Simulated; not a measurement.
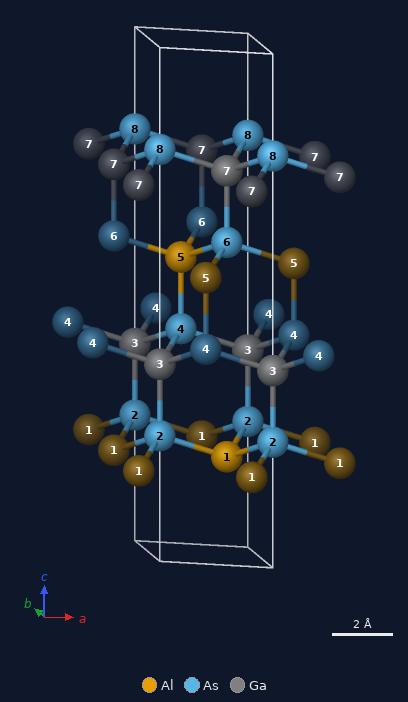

Figure 1. The structure as given in the input (ball-and-stick view of the cell of the calculation, with the vacuum cut short, seen slightly off an axis; neighbours outside the cell are drawn fainter; atoms are numbered from 1 in the order of the input). An atom can appear more than once, as a periodic image.

## AlGaAs2: geometry relaxation (part 1 of 2)

AlGaAs2 (slab, 8 atoms in the cell), computed with DFT PBEsol, scalar-relativistic, plane waves, PAW, no spin polarisation.

The structure derives from a Materials Project entry. It belongs to a series of runs on one base structure; here: (0 0 1) slab, atoms relaxed. Figures and captions count atoms from 1; the log counts them from 0 in places.

### Output
```
Engine: dft, x86_64-unknown-linux-gnu
Pseudopotentials: kind: paw
Pseudopotential: Al, paw, valence charge 3, recommended cutoff 420 eV (normal), Al.paw
Pseudopotential: As, paw, valence charge 15, recommended cutoff 420 eV (normal), As.paw
Pseudopotential: Ga, paw, valence charge 13, recommended cutoff 420 eV (normal), Ga.paw
Functional definition: PBEsol
  exchange = pbesol_x
  correlation = pbesol_c
Crystal: 8 atoms, lattice volume = 356.658 Å³
Basis set: ecut = 420 eV, 7057 PW (Γ), exchange–correlation on 54×54×360 points (8 copies of the dense FFT grid, shifted against one another)
Bands: 56, of which v1, the nominal top of the filled ones, is band 46 counted from 1 (45 counted from 0)
Symmetry: 6 space group operations
Space group: P3m1 (ITA 156), of the structure as read, at distance tolerance 7.1e-5 Å
k-points: 12 of 81 (time reversal used)
Non-local potential: Al, projectors of the file, l = 0: 2, l = 1: 2, l = 2: 1
Non-local potential: As, projectors of the file, l = 0: 2, l = 1: 2, l = 2: 3, l = 3: 1
Non-local potential: Ga, projectors of the file, l = 0: 2, l = 1: 2, l = 2: 3, l = 3: 1
PAW form: soft (Blöchl's): semilocal exchange-correlation on the pseudo side does not see the compensation charge
PAW frozen core: Al, regenerated for the run's functional, and the local potential with it (the file was generated under x = pbe(κ = 0.804, μ = 0.2195149727645171), c = pbe(β = 0.06672455060314922))
PAW frozen core: As, regenerated for the run's functional, and the local potential with it (the file was generated under x = pbe(κ = 0.804, μ = 0.2195149727645171), c = pbe(β = 0.06672455060314922))
PAW frozen core: Ga, regenerated for the run's functional, and the local potential with it (the file was generated under x = pbe(κ = 0.804, μ = 0.2195149727645171), c = pbe(β = 0.06672455060314922))
PAW one-centre angular grid: Al, 110 points (default); XC on 64 Gauss nodes
PAW one-centre angular grid: As, 590 points (default); XC on 64 Gauss nodes
PAW one-centre angular grid: Ga, 590 points (default); XC on 64 Gauss nodes
Initial density: superposition of atomic densities (neutral atoms: chi_scale 0, normalization atom), corrected by the library's trained network
Initial wavefunctions: pseudopotential atomic-orbital guess
Functional: x = pbesol(κ = 0.804, μ = 0.12345679012345678), c = pbesol(β = 0.046)
SCF iter   1: F=—  HF=-27788.167701 eV  |F-HF|=—  |Δ(HF+E_count)|=         —  Δρ=6.31e-3  dr2=6.15e0  ethr=1.77e-3  p=-0.138 e·Å  D=-6.98e-2 V/Å  ΔV_dip=1.79 eV  dr2_dipole=5.24e0  V_vac-E_F(+/−)=5.45/3.66 eV  ⟨swp⟩=7.0  Hψ=2689  notcnv=0  defer=8
efield: sawtooth ramp at fractional position 0.9800 (placed from the atoms, in the widest stretch of the axis that holds none; the zero of the levels goes with the place), width 0.0400; the density the first Hamiltonian is built on has a dipole p = -0.138 e·Å; the dipole correction subtracts the counter field D = -6.98e-2 V/Å, which shifts the + side's vacuum level by +1.79 eV against the − side's; the planar-averaged density in the ramp window peaks in size at 2.5e-5 e/Å³
preconditioner: auto → LDOS  [insulator: Δε(μ)=0.072 eV  Ē_g=11.977 eV  σ=0.050 eV  W_gap=0.66  n_scr=70 (ndim 8)  ℏωp=14.2 eV  f_vac=0.458  D(μ)=1.11/eV (n_scr^D=6)  ε∞_Penn≈2.4  β→1.0]
SCF iter   2: F=—  HF=-27789.445720 eV  |F-HF|=—  |Δ(HF+E_count)|=    1.28e0  Δρ=2.20e-2  dr2=6.20e1  ethr=1.77e-3  p=-0.308 e·Å  D=-1.56e-1 V/Å  ΔV_dip=4.00 eV  dr2_dipole=5.52e1  V_vac-E_F(+/−)=6.52/2.52 eV  ⟨swp⟩=3.0  Hψ=910  notcnv=0  defer=38  recentre
SCF iter   3: F=—  HF=-27788.058194 eV  |F-HF|=—  |Δ(HF+E_count)|=    1.39e0  Δρ=4.06e-3  dr2=2.41e0  ethr=1.77e-3  p=-0.154 e·Å  D=-7.82e-2 V/Å  ΔV_dip=2.00 eV  dr2_dipole=2.09e0  V_vac-E_F(+/−)=5.62/3.61 eV  ⟨swp⟩=2.8  Hψ=862  notcnv=1  defer=21
SCF iter   4: F=—  HF=-27788.047431 eV  |F-HF|=—  |Δ(HF+E_count)|=   1.08e-2  Δρ=4.60e-3  dr2=2.83e0  ethr=1.77e-3  p=-0.180 e·Å  D=-9.15e-2 V/Å  ΔV_dip=2.35 eV  dr2_dipole=2.55e0  V_vac-E_F(+/−)=5.89/3.54 eV  ⟨swp⟩=1.1  Hψ=756  notcnv=0  defer=32
SCF iter   5: F=—  HF=-27788.027417 eV  |F-HF|=—  |Δ(HF+E_count)|=   2.00e-2  Δρ=6.07e-4  dr2=3.93e-2  ethr=1.77e-3  p=-0.170 e·Å  D=-8.65e-2 V/Å  ΔV_dip=2.22 eV  dr2_dipole=3.45e-2  V_vac-E_F(+/−)=5.80/3.59 eV  ⟨swp⟩=1.1  Hψ=657  notcnv=0  defer=30
SCF iter   6: F=—  HF=-27788.026916 eV  |F-HF|=—  |Δ(HF+E_count)|=   5.01e-4  Δρ=3.99e-4  dr2=1.83e-2  ethr=4.27e-5  p=-0.171 e·Å  D=-8.66e-2 V/Å  ΔV_dip=2.22 eV  dr2_dipole=1.64e-2  V_vac-E_F(+/−)=5.81/3.59 eV  ⟨swp⟩=1.1  Hψ=631  notcnv=0  defer=40
SCF iter   7: F=—  HF=-27788.026686 eV  |F-HF|=—  |Δ(HF+E_count)|=   2.30e-4  Δρ=2.78e-4  dr2=9.41e-3  ethr=1.99e-5  p=-0.171 e·Å  D=-8.67e-2 V/Å  ΔV_dip=2.22 eV  dr2_dipole=8.65e-3  V_vac-E_F(+/−)=5.82/3.60 eV  ⟨swp⟩=1.2  Hψ=630  notcnv=0  defer=40
SCF iter   8: F=—  HF=-27788.026629 eV  |F-HF|=—  |Δ(HF+E_count)|=   5.72e-5  Δρ=1.13e-4  dr2=1.21e-3  ethr=1.02e-5  p=-0.170 e·Å  D=-8.62e-2 V/Å  ΔV_dip=2.21 eV  dr2_dipole=1.12e-3  V_vac-E_F(+/−)=5.81/3.60 eV  ⟨swp⟩=1.0  Hψ=661  notcnv=0  defer=40
SCF iter   9: F=—  HF=-27788.026605 eV  |F-HF|=—  |Δ(HF+E_count)|=   2.40e-5  Δρ=6.73e-5  dr2=3.55e-4  ethr=1.32e-6  p=-0.169 e·Å  D=-8.60e-2 V/Å  ΔV_dip=2.20 eV  dr2_dipole=3.31e-4  V_vac-E_F(+/−)=5.81/3.61 eV  ⟨swp⟩=1.9  Hψ=679  notcnv=0  defer=40
SCF iter  10: F=—  HF=-27788.026605 eV  |F-HF|=—  |Δ(HF+E_count)|=   1.87e-7  Δρ=8.65e-5  dr2=8.39e-4  ethr=3.85e-7  p=-0.169 e·Å  D=-8.60e-2 V/Å  ΔV_dip=2.20 eV  dr2_dipole=7.87e-4  V_vac-E_F(+/−)=5.81/3.61 eV  ⟨swp⟩=1.7  Hψ=695  notcnv=0  defer=40  recentre
SCF iter  11: F=—  HF=-27788.026596 eV  |F-HF|=—  |Δ(HF+E_count)|=   8.74e-6  Δρ=4.33e-5  dr2=1.75e-4  ethr=3.85e-7  p=-0.169 e·Å  D=-8.58e-2 V/Å  ΔV_dip=2.20 eV  dr2_dipole=1.64e-4  V_vac-E_F(+/−)=5.81/3.61 eV  ⟨swp⟩=1.0  Hψ=628  notcnv=0  defer=40
SCF iter  12: F=—  HF=-27788.026594 eV  |F-HF|=—  |Δ(HF+E_count)|=   2.08e-6  Δρ=1.78e-5  dr2=2.31e-5  ethr=1.91e-7  p=-0.169 e·Å  D=-8.57e-2 V/Å  ΔV_dip=2.20 eV  dr2_dipole=2.08e-5  V_vac-E_F(+/−)=5.81/3.61 eV  ⟨swp⟩=1.1  Hψ=629  notcnv=0  defer=40
SCF iter  13: F=-27788.026593 eV  HF=-27788.026593 eV  |F-HF|=1.17e-7  |Δ(HF+E_count)|=   5.83e-7  Δρ=4.30e-6  dr2=1.79e-7  ethr=1.09e-8  p=-0.169 e·Å  D=-8.57e-2 V/Å  ΔV_dip=2.20 eV  dr2_dipole=3.10e-8  V_vac-E_F(+/−)=5.81/3.61 eV  ⟨swp⟩=19.5  Hψ=5726  notcnv=0
SCF 1 converged in 13 iterations: F = -27788.026593 eV  dr2 = 1.79e-7
  greatest PAW one-centre occupation: 0.999 electrons in one spin orbital (limit 2), on the As atom at site 7 (counted from 0), in its partial waves of l = 2
relax step   1: F+E_penalty+E_count = -27788.02659311 eV  Δ(F+E_penalty+E_count) = +0.000e0 eV  max|allowed force component| = 6.275e-1 eV/Å  Δτ_max = 0.0000 Å  (13 SCF iters, dr2 threshold 1.00e-5 eV, accepted)
Initial density: handed on by an earlier stage of this run
Initial wavefunctions: those handed on with the density
iter 1 solved again at ethr=4.75e-4 eV; its pass at ethr=3.10e-3 eV (dr2=4.37e-1 eV) is discarded
SCF iter   1: F=—  HF=-27788.088726 eV  |F-HF|=—  |Δ(HF+E_count)|=         —  Δρ=2.44e-3  dr2=4.16e-1  ethr=4.75e-4  p=-0.169 e·Å  D=-8.57e-2 V/Å  ΔV_dip=2.20 eV  dr2_dipole=3.69e-1  V_vac-E_F(+/−)=5.76/3.56 eV  ⟨swp⟩=1.0  Hψ=1884  notcnv=0  defer=40
efield: sawtooth ramp at fractional position 0.9800 (handed on by an earlier solve), width 0.0400; the density the first Hamiltonian is built on has a dipole p = -0.169 e·Å; the dipole correction subtracts the counter field D = -8.57e-2 V/Å, which shifts the + side's vacuum level by +2.20 eV against the − side's; the planar-averaged density in the ramp window peaks in size at 7.1e-6 e/Å³
preconditioner: auto → LDOS  [metal: Δε(μ)=0.031 eV  Ē_g=11.899 eV  σ=0.050 eV  W_gap=0.34  n_scr=70 (ndim 8)  ℏωp=14.2 eV  f_vac=0.455  D(μ)=5.60/eV (n_scr^D=12)  β→1.0]
SCF iter   2: F=—  HF=-27788.080581 eV  |F-HF|=—  |Δ(HF+E_count)|=   8.14e-3  Δρ=8.73e-4  dr2=2.83e-2  ethr=4.52e-4  p=-0.187 e·Å  D=-9.48e-2 V/Å  ΔV_dip=2.43 eV  dr2_dipole=2.64e-2  V_vac-E_F(+/−)=5.92/3.49 eV  ⟨swp⟩=2.0  Hψ=650  notcnv=0  defer=40
SCF iter   3: F=—  HF=-27788.079788 eV  |F-HF|=—  |Δ(HF+E_count)|=   7.93e-4  Δρ=2.32e-4  dr2=7.05e-4  ethr=3.08e-5  p=-0.181 e·Å  D=-9.21e-2 V/Å  ΔV_dip=2.36 eV  dr2_dipole=2.48e-4  V_vac-E_F(+/−)=5.86/3.50 eV  ⟨swp⟩=1.9  Hψ=690  notcnv=0  defer=40
SCF iter   4: F=—  HF=-27788.079737 eV  |F-HF|=—  |Δ(HF+E_count)|=   5.13e-5  Δρ=1.23e-4  dr2=2.72e-4  ethr=7.66e-7  p=-0.182 e·Å  D=-9.23e-2 V/Å  ΔV_dip=2.37 eV  dr2_dipole=5.57e-5  V_vac-E_F(+/−)=5.87/3.50 eV  ⟨swp⟩=2.0  Hψ=1040  notcnv=0  defer=40
SCF iter   5: F=—  HF=-27788.079710 eV  |F-HF|=—  |Δ(HF+E_count)|=   2.72e-5  Δρ=7.87e-5  dr2=1.27e-4  ethr=2.96e-7  p=-0.182 e·Å  D=-9.23e-2 V/Å  ΔV_dip=2.37 eV  dr2_dipole=5.74e-5  V_vac-E_F(+/−)=5.87/3.50 eV  ⟨swp⟩=2.0  Hψ=915  notcnv=0  defer=40
SCF iter   6: F=—  HF=-27788.079702 eV  |F-HF|=—  |Δ(HF+E_count)|=   7.32e-6  Δρ=5.72e-5  dr2=9.69e-5  ethr=1.38e-7  p=-0.182 e·Å  D=-9.23e-2 V/Å  ΔV_dip=2.36 eV  dr2_dipole=5.59e-5  V_vac-E_F(+/−)=5.87/3.50 eV  ⟨swp⟩=2.0  Hψ=692  notcnv=0  defer=40
SCF iter   7: F=—  HF=-27788.079696 eV  |F-HF|=—  |Δ(HF+E_count)|=   6.08e-6  Δρ=3.06e-5  dr2=2.57e-5  ethr=1.05e-7  p=-0.182 e·Å  D=-9.22e-2 V/Å  ΔV_dip=2.36 eV  dr2_dipole=1.14e-6  V_vac-E_F(+/−)=5.86/3.50 eV  ⟨swp⟩=1.2  Hψ=636  notcnv=0  defer=40
SCF iter   8: F=-27788.079675 eV  HF=-27788.079693 eV  |F-HF|=1.81e-5  |Δ(HF+E_count)|=   2.87e-6  Δρ=1.57e-5  dr2=1.21e-5  ethr=2.68e-8  p=-0.182 e·Å  D=-9.21e-2 V/Å  ΔV_dip=2.36 eV  dr2_dipole=7.19e-6  V_vac-E_F(+/−)=5.86/3.50 eV  ⟨swp⟩=19.6  Hψ=6661  notcnv=0
SCF 2 converged in 8 iterations: F = -27788.079675 eV  dr2 = 1.21e-5
relax step   2: F+E_penalty+E_count = -27788.07967520 eV  Δ(F+E_penalty+E_count) = -5.308e-2 eV  max|allowed force component| = 2.700e-1 eV/Å  Δτ_max = 0.0580 Å  (8 SCF iters, dr2 threshold 2.46e-5 eV, accepted)
SCF iter   1: F=—  HF=-27788.093415 eV  |F-HF|=—  |Δ(HF+E_count)|=         —  Δρ=1.52e-3  dr2=9.70e-2  ethr=2.18e-3  p=-0.182 e·Å  D=-9.21e-2 V/Å  ΔV_dip=2.36 eV  dr2_dipole=7.98e-2  V_vac-E_F(+/−)=5.82/3.46 eV  ⟨swp⟩=3.0  Hψ=1009  notcnv=0  defer=45
efield: sawtooth ramp at fractional position 0.9800 (handed on by an earlier solve), width 0.0400; the density the first Hamiltonian is built on has a dipole p = -0.182 e·Å; the dipole correction subtracts the counter field D = -9.21e-2 V/Å, which shifts the + side's vacuum level by +2.36 eV against the − side's; the planar-averaged density in the ramp window peaks in size at 7.4e-6 e/Å³
preconditioner: auto → LDOS  [metal: Δε(μ)=0.018 eV  Ē_g=11.874 eV  σ=0.050 eV  W_gap=0.20  n_scr=70 (ndim 8)  ℏωp=14.2 eV  f_vac=0.454  D(μ)=5.94/eV (n_scr^D=14)  β→1.0]
SCF iter   2: F=—  HF=-27788.091692 eV  |F-HF|=—  |Δ(HF+E_count)|=   1.72e-3  Δρ=4.01e-4  dr2=4.85e-3  ethr=1.05e-4  p=-0.189 e·Å  D=-9.59e-2 V/Å  ΔV_dip=2.46 eV  dr2_dipole=4.11e-3  V_vac-E_F(+/−)=5.88/3.43 eV  ⟨swp⟩=1.2  Hψ=790  notcnv=0  defer=46
SCF iter   3: F=—  HF=-27788.091628 eV  |F-HF|=—  |Δ(HF+E_count)|=   6.37e-5  Δρ=1.57e-4  dr2=5.61e-4  ethr=5.27e-6  p=-0.187 e·Å  D=-9.51e-2 V/Å  ΔV_dip=2.44 eV  dr2_dipole=1.15e-4  V_vac-E_F(+/−)=5.87/3.43 eV  ⟨swp⟩=2.0  Hψ=732  notcnv=0  defer=46
SCF iter   4: F=—  HF=-27788.091622 eV  |F-HF|=—  |Δ(HF+E_count)|=   5.71e-6  Δρ=1.08e-4  dr2=1.79e-4  ethr=6.10e-7  p=-0.188 e·Å  D=-9.53e-2 V/Å  ΔV_dip=2.44 eV  dr2_dipole=4.53e-7  V_vac-E_F(+/−)=5.87/3.43 eV  ⟨swp⟩=2.0  Hψ=1049  notcnv=0  defer=46
SCF iter   5: F=—  HF=-27788.091599 eV  |F-HF|=—  |Δ(HF+E_count)|=   2.34e-5  Δρ=7.11e-5  dr2=1.28e-4  ethr=1.95e-7  p=-0.188 e·Å  D=-9.53e-2 V/Å  ΔV_dip=2.44 eV  dr2_dipole=5.87e-5  V_vac-E_F(+/−)=5.87/3.43 eV  ⟨swp⟩=2.0  Hψ=882  notcnv=0  defer=46
SCF iter   6: F=—  HF=-27788.091592 eV  |F-HF|=—  |Δ(HF+E_count)|=   6.99e-6  Δρ=5.09e-5  dr2=8.24e-5  ethr=1.40e-7  p=-0.188 e·Å  D=-9.53e-2 V/Å  ΔV_dip=2.44 eV  dr2_dipole=4.28e-5  V_vac-E_F(+/−)=5.87/3.43 eV  ⟨swp⟩=2.0  Hψ=686  notcnv=0  defer=46
SCF iter   7: F=—  HF=-27788.091586 eV  |F-HF|=—  |Δ(HF+E_count)|=   5.83e-6  Δρ=2.63e-5  dr2=2.38e-5  ethr=8.96e-8  p=-0.188 e·Å  D=-9.52e-2 V/Å  ΔV_dip=2.44 eV  dr2_dipole=1.39e-5  V_vac-E_F(+/−)=5.87/3.43 eV  ⟨swp⟩=1.3  Hψ=630  notcnv=0  defer=46
SCF iter   8: F=-27788.091581 eV  HF=-27788.091584 eV  |F-HF|=3.25e-6  |Δ(HF+E_count)|=   1.58e-6  Δρ=8.70e-6  dr2=2.11e-6  ethr=4.95e-9  p=-0.188 e·Å  D=-9.52e-2 V/Å  ΔV_dip=2.44 eV  dr2_dipole=1.56e-6  V_vac-E_F(+/−)=5.87/3.43 eV  ⟨swp⟩=18.9  Hψ=5935  notcnv=0
SCF 3 converged in 8 iterations: F = -27788.091581 eV  dr2 = 2.11e-6
relax step   3: F+E_penalty+E_count = -27788.09158109 eV  Δ(F+E_penalty+E_count) = -1.191e-2 eV  max|allowed force component| = 2.483e-2 eV/Å  Δτ_max = 0.0461 Å  (8 SCF iters, dr2 threshold 4.56e-6 eV, accepted)
SCF iter   1: F=—  HF=-27788.091879 eV  |F-HF|=—  |Δ(HF+E_count)|=         —  Δρ=3.48e-4  dr2=7.79e-3  ethr=7.31e-5  p=-0.188 e·Å  D=-9.52e-2 V/Å  ΔV_dip=2.44 eV  dr2_dipole=6.83e-3  V_vac-E_F(+/−)=5.87/3.43 eV  ⟨swp⟩=2.0  Hψ=1022  notcnv=0  defer=44
efield: sawtooth ramp at fractional position 0.9800 (handed on by an earlier solve), width 0.0400; the density the first Hamiltonian is built on has a dipole p = -0.188 e·Å; the dipole correction subtracts the counter field D = -9.52e-2 V/Å, which shifts the + side's vacuum level by +2.44 eV against the − side's; the planar-averaged density in the ramp window peaks in size at 7.5e-6 e/Å³
preconditioner: auto → LDOS  [metal: Δε(μ)=0.013 eV  Ē_g=11.864 eV  σ=0.050 eV  W_gap=0.14  n_scr=70 (ndim 8)  ℏωp=14.2 eV  f_vac=0.454  D(μ)=6.20/eV (n_scr^D=14)  β→1.0]
SCF iter   2: F=—  HF=-27788.091761 eV  |F-HF|=—  |Δ(HF+E_count)|=   1.18e-4  Δρ=1.29e-4  dr2=1.10e-3  ethr=8.47e-6  p=-0.189 e·Å  D=-9.60e-2 V/Å  ΔV_dip=2.46 eV  dr2_dipole=9.81e-4  V_vac-E_F(+/−)=5.88/3.42 eV  ⟨swp⟩=1.0  Hψ=780  notcnv=0  defer=44
SCF iter   3: F=—  HF=-27788.091733 eV  |F-HF|=—  |Δ(HF+E_count)|=   2.81e-5  Δρ=2.82e-5  dr2=9.82e-6  ethr=1.19e-6  p=-0.189 e·Å  D=-9.57e-2 V/Å  ΔV_dip=2.45 eV  dr2_dipole=2.22e-6  V_vac-E_F(+/−)=5.88/3.42 eV  ⟨swp⟩=1.5  Hψ=641  notcnv=0  defer=44
SCF iter   4: F=—  HF=-27788.091771 eV  |F-HF|=—  |Δ(HF+E_count)|=   3.76e-5  Δρ=1.34e-5  dr2=1.61e-6  ethr=1.07e-8  p=-0.189 e·Å  D=-9.57e-2 V/Å  ΔV_dip=2.45 eV  dr2_dipole=3.08e-10  V_vac-E_F(+/−)=5.88/3.42 eV  ⟨swp⟩=2.1  Hψ=945  notcnv=0  defer=44
SCF iter   5: F=—  HF=-27788.091770 eV  |F-HF|=—  |Δ(HF+E_count)|=   1.50e-7  Δρ=7.61e-6  dr2=9.35e-7  ethr=1.76e-9  p=-0.189 e·Å  D=-9.57e-2 V/Å  ΔV_dip=2.45 eV  dr2_dipole=8.88e-8  V_vac-E_F(+/−)=5.88/3.43 eV  ⟨swp⟩=2.0  Hψ=937  notcnv=0  defer=44
SCF iter   6: F=—  HF=-27788.091770 eV  |F-HF|=—  |Δ(HF+E_count)|=   7.18e-8  Δρ=5.31e-6  dr2=7.62e-7  ethr=1.02e-9  p=-0.189 e·Å  D=-9.57e-2 V/Å  ΔV_dip=2.45 eV  dr2_dipole=3.09e-7  V_vac-E_F(+/−)=5.88/3.43 eV  ⟨swp⟩=2.0  Hψ=748  notcnv=0  defer=44
SCF iter   7: F=—  HF=-27788.091770 eV  |F-HF|=—  |Δ(HF+E_count)|=   5.50e-8  Δρ=3.05e-6  dr2=2.79e-7  ethr=8.28e-10  p=-0.189 e·Å  D=-9.57e-2 V/Å  ΔV_dip=2.45 eV  dr2_dipole=8.12e-8  V_vac-E_F(+/−)=5.88/3.43 eV  ⟨swp⟩=1.8  Hψ=669  notcnv=0  defer=44
SCF iter   8: F=—  HF=-27788.091770 eV  |F-HF|=—  |Δ(HF+E_count)|=   1.46e-8  Δρ=1.50e-6  dr2=1.16e-7  ethr=3.03e-10  p=-0.189 e·Å  D=-9.57e-2 V/Å  ΔV_dip=2.45 eV  dr2_dipole=9.28e-8  V_vac-E_F(+/−)=5.88/3.43 eV  ⟨swp⟩=2.0  Hψ=710  notcnv=0  defer=44
SCF iter   9: F=-27788.091770 eV  HF=-27788.091770 eV  |F-HF|=2.68e-8  |Δ(HF+E_count)|=   2.52e-9  Δρ=5.51e-7  dr2=1.75e-8  ethr=1.09e-10  p=-0.189 e·Å  D=-9.57e-2 V/Å  ΔV_dip=2.45 eV  dr2_dipole=1.19e-8  V_vac-E_F(+/−)=5.88/3.43 eV  ⟨swp⟩=14.9  Hψ=4432  notcnv=0
SCF 4 converged in 9 iterations: F = -27788.091770 eV  dr2 = 1.75e-8
relax step   4: F+E_penalty+E_count = -27788.09177019 eV  Δ(F+E_penalty+E_count) = -1.891e-4 eV  max|allowed force component| = 1.787e-2 eV/Å  Δτ_max = 0.0117 Å  (9 SCF iters, accepted)
```

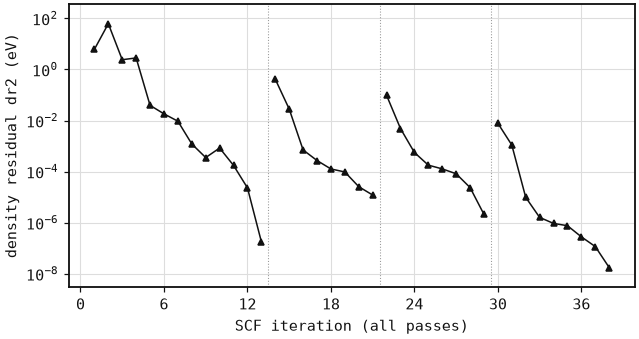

Figure 2. Convergence of the self-consistent field: density residual dr2 against the SCF iteration. The dotted lines part the SCF passes of the relaxation: geometry steps, rejected trials and re-solves on a re-selected basis. The passes take 13, 8, 8 and 9 iterations.

The PBEsol relaxation behind this (8 atoms in its input) needed 94 s of wall time on one thread of Intel Xeon Platinum 8375C (Ice Lake), with a peak memory of 0.66 GiB. Launch command: `dft run input.yaml --threads 1 --pin off --max-ram 2560MiB --backend cpu --events-out ev --progress --plain --runs-dir out`. The host was shared, so the time is rough. The program was a development build.
